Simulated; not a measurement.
The structure in question:

```
Hf S
1.0
     3.44498    0.00000    0.00000
     0.00000    3.13852    0.00000
     0.00000    0.00000    5.64082
Hf S
2 2
Direct
  0.00000 0.00000 0.01706
  0.00000 0.50000 0.51706
  0.50000 0.50000 0.14961
  0.50000 0.00000 0.64961
```

**Say what kind of structure these coordinates give.**

The structure is one of HfS. The atoms follow space group Amm2 (No. 38); the Bravais lattice is base-centred orthorhombic. Atoms per cell: 4 (2 Hf, 2 S). The numbers of neighbours within bonding distance are Hf 12 and S 6. Some metal-metal contacts may not be counted.

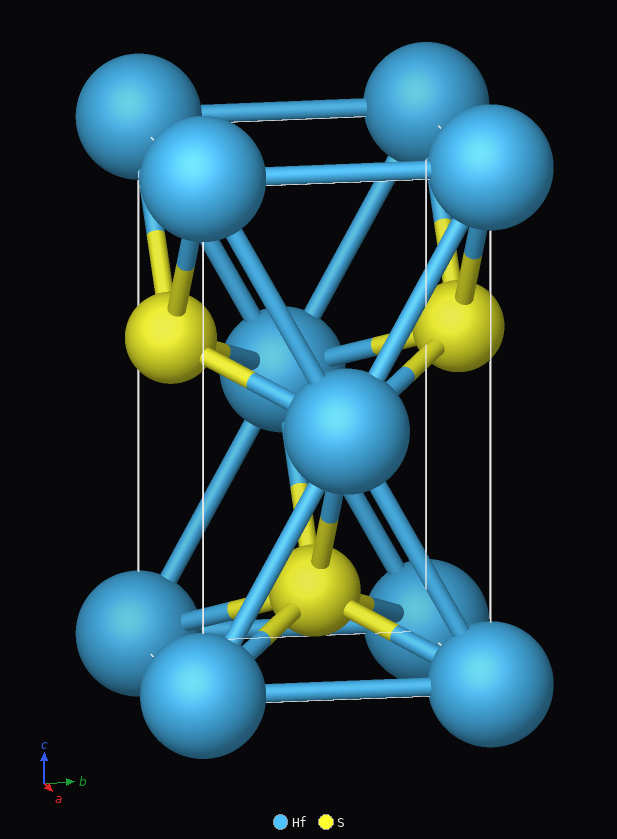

This ball-and-stick model is shown slightly off an axis. Thin lines show the conventional unit cell, with boundary atoms drawn in all their periodic places. Colours: hafnium blue, sulfur yellow.

The initial geometry was a structure listed in the Materials Project. The cell was then strained or its atoms displaced on purpose. A calculation with the program used it as input.

At this level of theory the cell isn't at rest (compressed, at 27 GPa and forces up to 2.2 eV/Å), so its distances can differ from those at equilibrium, the more so the softer the solid.

Run time: the PBE single point behind this (2 atoms in its input) took 45 s (wall time) on one thread (processor not recorded). The program was a development build.
